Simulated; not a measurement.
SiO₂

```
Si O
1.0
     5.03608    0.00000    0.00000
    -2.51804    4.36137    0.00000
     0.00000    0.00000    8.56508
Si O
4 8
Cartesian
  2.5181 1.4538 8.0259
  2.5181 1.4538 4.8217
  0.0000 2.9076 0.5392
  0.0000 2.9076 3.7434
  -1.0407 1.8026 0.0000
  1.0407 1.8026 4.2825
  2.9546 0.0000 4.2825
  1.4773 2.5588 0.0000
  -1.4773 2.5588 4.2825
  2.5181 1.4538 6.4238
  0.0000 2.9076 2.1413
  2.0815 0.0000 0.0000
```

Space group P6₃22; a cell that goes back to a database of computed crystals (as listed there, or changed since), not necessarily the ambient phase.

The calculation used an electronic-structure code, DFT r2SCAN, scalar-relativistic, plane waves, PAW.

> What can the converged valence pseudo-density and electron localisation function tell about the bonding?

Si–O (1.60 Å): ρ at the midpoint is about 1.3 e/Å³; the ELF peaks at about 0.85 between the atoms, as expected for a short, strongly polar bond.

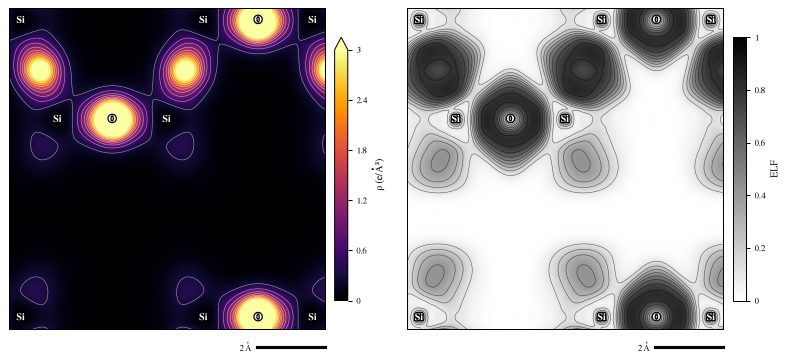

Computed valence pseudo-density and electron localisation function on the (110) plane of the conventional cell, in this order. Atoms just off the plane (O, 0.4 Å away) can leave unmarked features too.

The density is the valence pseudo-density of a PAW calculation; it isn't the true density close to the nuclei.

Timing: the r2SCAN single point behind this (12 atoms in its input) took 17 s (wall time) on 2 threads of Arm Neoverse V2, with a peak memory of 0.8 GiB. Launch command: `dft run input.yaml --threads 2 --pin off --max-ram 5120MiB --backend cpu --events-out ev --progress --plain --runs-dir out`. The host was shared with other jobs. The program was a development build.
